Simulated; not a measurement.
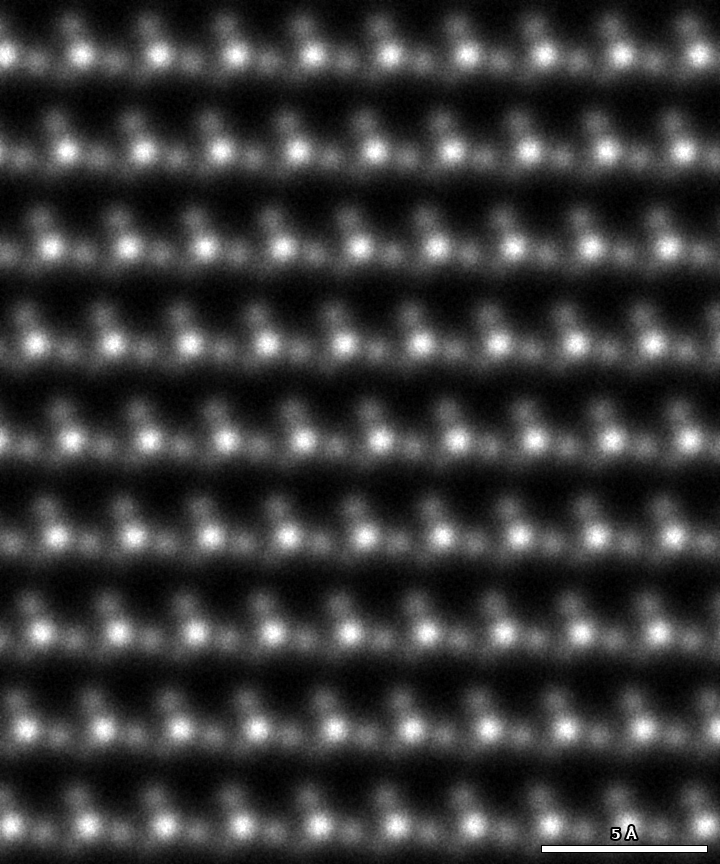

iDPC-like image of VPbO$_{3}$ (P4mm, No. 99) along [211]. Simulated as the projected potential of neutral atoms (B = 0.5 Å²) blurred by a 0.50 Å probe, the thin-sample limit of integrated differential phase contrast. Shot noise was added.

One planar defect was built into the perfect crystal by geometry alone, without relaxation. Host structure: a calculation's starting geometry.

Where does the periodic pattern break, and how?

A planar fault (a stacking fault or antiphase boundary) runs horizontally about 12 Å below the top edge. The part above it is shifted along the boundary by 1/3 of the 2.36 Å repeat of the rows (0.8 Å to the right, the same as 1.6 Å to the left); both parts keep the same orientation.

Time and hardware: the run behind this (10 atoms in its input) took 7 s (wall time) on 4 threads of AMD EPYC 9R45 (Zen 5), with a peak memory of 1.1 GiB. The host was shared with other jobs. The program was a development build.
